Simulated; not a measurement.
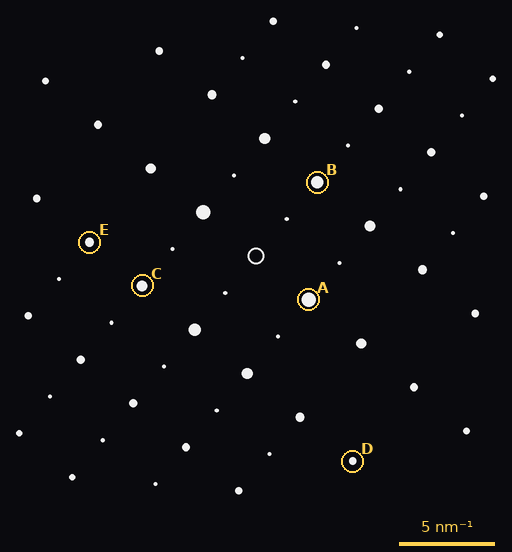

Kinematic zone-axis pattern, calculated for 200 keV electrons with B = 0.3 Å². The zone axis points towards the electron source and the pattern is seen from the source side.

Se, space group Pbam (No. 55), a = 4.00 Å, b = 7.91 Å, c = 2.77 Å. Structure: coordinates from a relaxation with DFT PBEsol, scalar-relativistic, plane waves, PAW.

```json
{"atom": "Se", "site": "4h", "symmetry": "..m", "x": "0.7137", "y": "0.3769", "z": "0.5000"}
```

Spot A is indexed 0 0 -1 and spot B 0 4 0.

Q: What are the indices of the remaining marked spots?

A: C = −A − B = 0 -4 1 (d = 1.610 Å). D = 3A − B = 0 -4 -3 (d = 0.837 Å). E = −2A − B = 0 -4 2 (d = 1.134 Å).

Q: Find the zone axis.

A: The cross product of A and B is parallel to [100]; every spot obeys hu + kv + lw = 0.

Q: What are the spacings of A and B and the angle between them?

A: d(A) = 2.770 Å, d(B) = 1.978 Å, and the angle is 90.0°.

Run time: the PBEsol cell relaxation behind this (4 atoms in its input) took 2.9 min on one thread (processor not recorded). The program was a development build.
